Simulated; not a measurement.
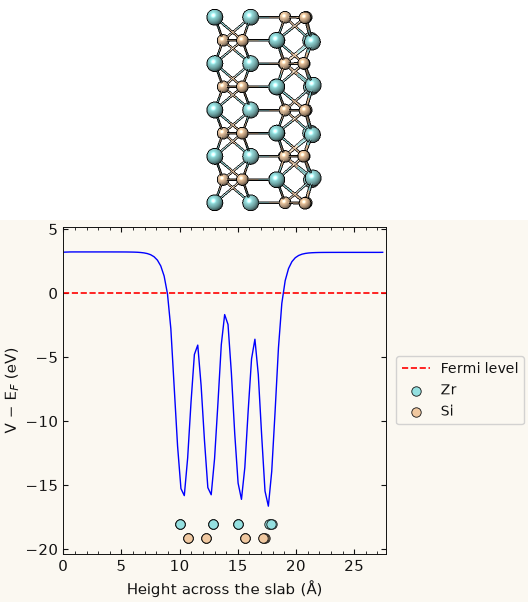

Plane-averaged electrostatic potential energy of an electron across the slab; circles at the bottom mark the heights of the atoms. The structure is drawn too.

The material is a (010) slab cut from ZrSi (Cmcm), ended by Zr planes, 32 atoms in the cell, the slab at its places in the relaxed adsorbed structure.

Computed with an electronic-structure code: DFT PBE+D3(BJ), scalar-relativistic, plane waves, PAW, no spin polarisation, 3×3×1 k mesh, 420 eV cutoff, Gaussian smearing of 0.1 eV.

Read off the work function of each face.

Answer. The work function is 3.18 eV on the top face and 3.22 eV on the bottom face. The two vacuum levels nearly agree, so the slab has next to no dipole along its normal.

How thick are slab and vacuum?

Answer. The outermost atoms are 7.9 Å apart, which leaves 19.9 Å of vacuum in a cell 27.7 Å high.

The atoms aren't at rest in this cell (largest force 1.1 eV/Å), so the relaxed material can differ.

Time and hardware: the PBE+D3(BJ) single point behind this (32 atoms in its input) took 15 s on 4 threads of AMD EPYC 9R45 (Zen 5), with a peak memory of 4.4 GiB. The host was shared with other jobs. The program was a development build.
